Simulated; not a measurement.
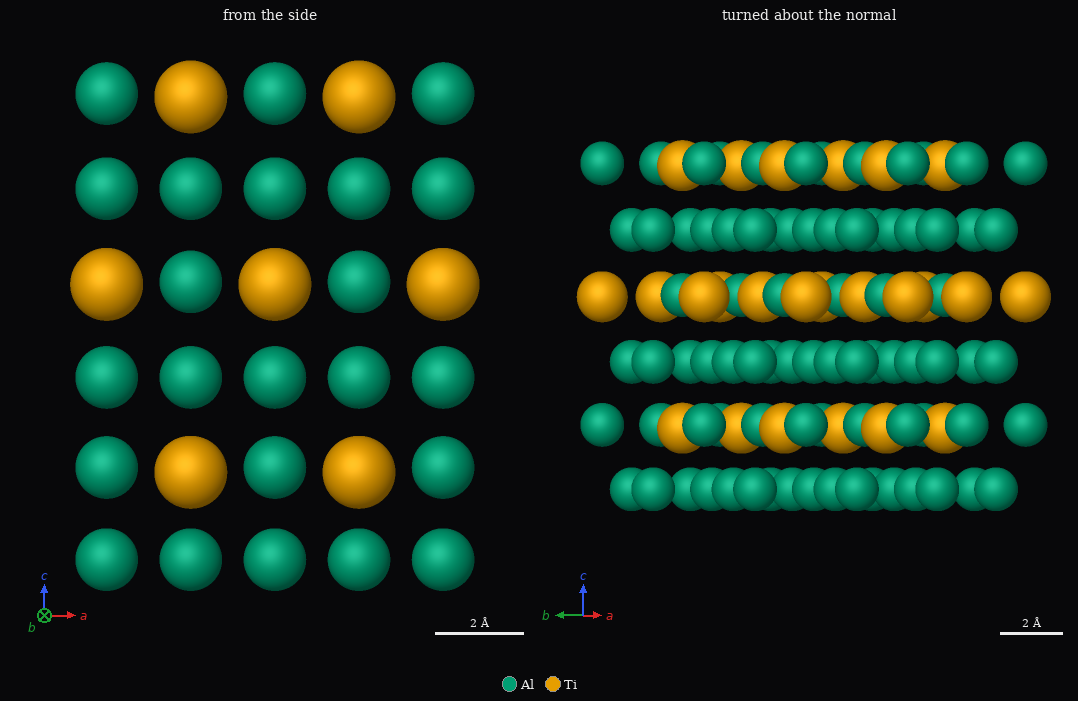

A spheres-only picture of a periodic slab, seen from the side and turned about the normal. The surface normal points up in side views; the vacuum is left out. 2×3 cells are drawn in the plane, with atoms at the edges repeated.

The cell holds 3 Ti, 9 Al. The slab was cut from bulk TiAl3 (I4/mmm).

Question: With which atoms do the two faces end?

Answer: The top face ends in Al and Ti, the bottom face in Al. The faces differ, so the slab can carry a dipole.

Question: Read the thickness off the scale bar.

Answer: About 11 Å from the lowest to the highest atom.

Question: Write the layer sequence, upper face first.

Answer: Six planes: TiAl / Al / TiAl / Al / TiAl / Al.

Question: On which plane does the slab lie?

Answer: (0 0 1).

Calculation details: DFT r2SCAN, scalar-relativistic, plane waves, PAW; plane waves up to 500 eV, a 9×9×1 mesh of k-points, Gaussian smearing of 0.1 eV, no spin polarisation.

Question: Estimate the work function for the two faces.

Answer: 4.27 eV at the top and 4.17 eV at the bottom.

Its origin is a structure based on an entry of the Materials Project, from which, or from its relaxed cell, a slab was cut. The atoms were relaxed in a fixed cell with DFT r2SCAN, scalar-relativistic, plane waves, PAW.

Run time: the r2SCAN relaxation behind this (12 atoms in its input) took 6 min of wall time on one thread of AMD EPYC 7R43 (Zen 3), with a peak memory of 1.3 GiB. The command was `dft run input.yaml --threads 1 --pin off --max-ram 2560MiB --backend cpu --events-out ev --progress --plain --runs-dir out`. The host was shared with other jobs. The program was a development build.
